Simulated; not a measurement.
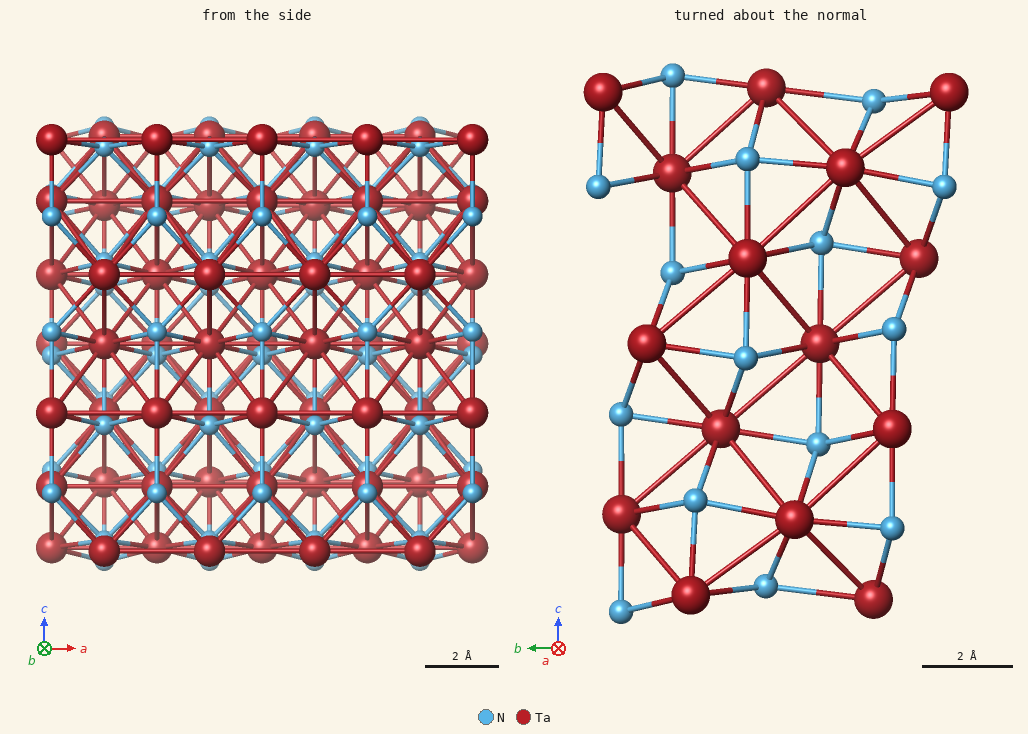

A ball-and-stick picture of a periodic slab, seen from the side and turned about the normal. The surface normal points up in side views; the vacuum is left out. 4×1 cells are drawn in the plane, with atoms at the edges repeated.

The cell holds 14 Ta, 14 N. The slab was cut from bulk TaN (P6_3/mmc).

How far does the slab extend along the normal?

Answer. About 12 Å from the lowest to the highest atom.

Index the surface.

Answer. (1 0 2).

Level of theory: DFT PBEsol, scalar-relativistic, plane waves, PAW. Settings were a basis cut at 420 eV, 12×5×1 k-mesh, Gaussian smearing of 0.1 eV, no spin polarisation.

State the work functions.

Answer. 3.76 eV on both faces.

The structure was taken from a structure based on an entry of the Crystallography Open Database, from which, or from its relaxed cell, a slab was cut. The atoms were relaxed in a fixed cell with DFT PBEsol, scalar-relativistic, plane waves, PAW.

The PBEsol relaxation behind this (28 atoms in its input) needed 16 min (wall time) on 4 threads of Arm Neoverse V1, with a peak memory of 2.8 GiB. The host was shared, and the program was a development build.
